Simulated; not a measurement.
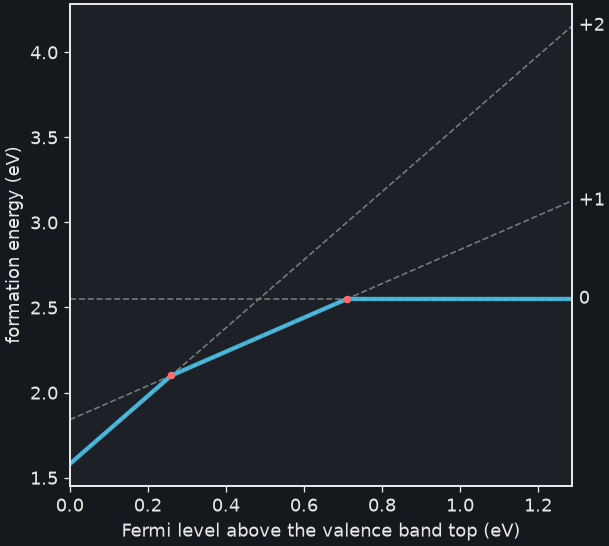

The picture above shows the formation energy of each charge state against the Fermi level for substitution (removed Ga, added P) in GaP. The thick line follows the lowest charge state; the axis spans the host's computed gap.

Cell as given: a = 3.881 Å, b = 3.881 Å, c = 6.394 Å, α = 90.00°, β = 90.00°, γ = 120.00°; 4 atoms.

Calculation: charge states of a point defect in a periodic supercell, each relaxed, energies over the elements' standard states with the Fermi level at the host's valence band top, point-charge and potential alignment terms added, no band filling term, levels over that top; plane waves with PAW datasets; energies extrapolated to zero smearing. Level: PBE, allowed.

```tsv
setting	value
host atoms in supercell	36
wave cutoff	420 eV
k mesh	2×2×2
occupations	Gaussian
smearing width	0.01 eV
k shift	(0.5, 0.5, 0.5) (mesh steps)
start displacement	0.05 Å
defect kind	substitution
removed element	Ga
added element	P
defect place	(0.6667, 0.3333, 0.5) (fraction of the host cell vector)
host gap	1.287 eV
static dielectric xx yy zz	(12.18, 12.18, 12.96)
```

**Where do the charge transition levels lie?**

The stable charge changes at 0.26 eV (+2/+1) and 0.71 eV (+1/0) above the valence band top.

**Which charge is stable in p-type, intrinsic and n-type conditions?**

Of the charges run, the lowest is +2 at the valence band top, +1 at mid-gap and 0 at the conduction band bottom, 1.29 eV higher.

**What is the formation energy at mid-gap?**

With the Fermi level at mid-gap the formation energy is 2.5 eV against the elements' standard states.

Limits of the calculation: a crossing between the sampled k points may be missed; charged cell in a neutralising background; coarse k mesh; fractional moment from partly filled bands; random start near the defect, other minima possible; small supercell.

Wall times with 36 atoms in the input: PBE single point, 12 s; PBE relaxation (3 runs), 2.3 to 9.2 min each. They ran on 4 threads of Arm Neoverse V1. Launch command: `dft run input.yaml --threads 4 --pin off --max-ram 10240MiB --backend cpu --events-out ev --progress --plain --runs-dir out`. The times give a sense of scale, and aren't a controlled comparison. The machines were shared, so the times are rough. The program was a development build.
